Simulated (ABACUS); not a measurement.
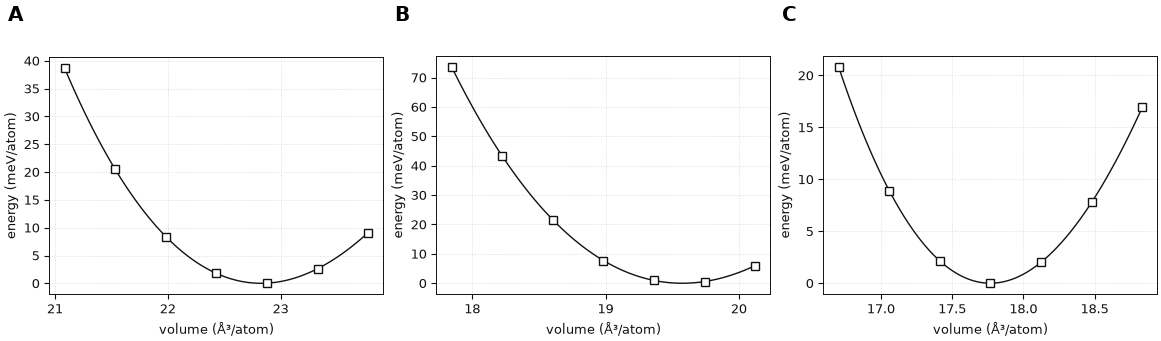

Each panel shows the energy against volume for one of these solids: SnO, P4/nmm (No. 129); SnS₂, P-3m1 (No. 164); TaS₂, P-3m1 (No. 164).

Method: DFT in plane waves or numerical atomic orbitals with pseudopotentials, no spin polarisation; energies at scaled volumes of the given cell, shape and fractions fixed, counted from the fit's minimum, third-order Birch-Murnaghan fit (ABACUS 3.10.1). Level: PBEsol.

Question: Match the panels to the solids.

Answer: A is SnS₂ (energy from 0.03 meV/atom to 38.69 meV/atom, V0 22.83 Å³/atom, B0 80.1 GPa); B is TaS₂ (energy from 0.59 meV/atom to 73.65 meV/atom, V0 19.57 Å³/atom, B0 132 GPa); C is SnO (energy from 0.00 meV/atom to 20.82 meV/atom, V0 17.77 Å³/atom, B0 93.8 GPa).

For SnO, limits of the calculation: the atomic fractions, and in a volume scan the shape, are frozen while scaling, which makes layered, chain and framework solids too stiff.

For SnS₂, limits of the calculation: the atomic fractions, and in a volume scan the shape, are frozen while scaling, which makes layered, chain and framework solids too stiff.

For TaS₂, limits of the calculation: the atomic fractions, and in a volume scan the shape, are frozen while scaling, which makes layered, chain and framework solids too stiff.

Run times: 24 timed runs behind this (PBEsol equation of state; inputs of 3 to 4 atoms) took 5 to 83 s of wall time each (median 8.5 s), on 4 MPI ranks of AMD EPYC 9R45 (Zen 5) or Intel Xeon 6975P-C (Granite Rapids). Launch command: `OMP_NUM_THREADS=1 mpirun -np 4 abacus > log`. The hosts were shared with other jobs.
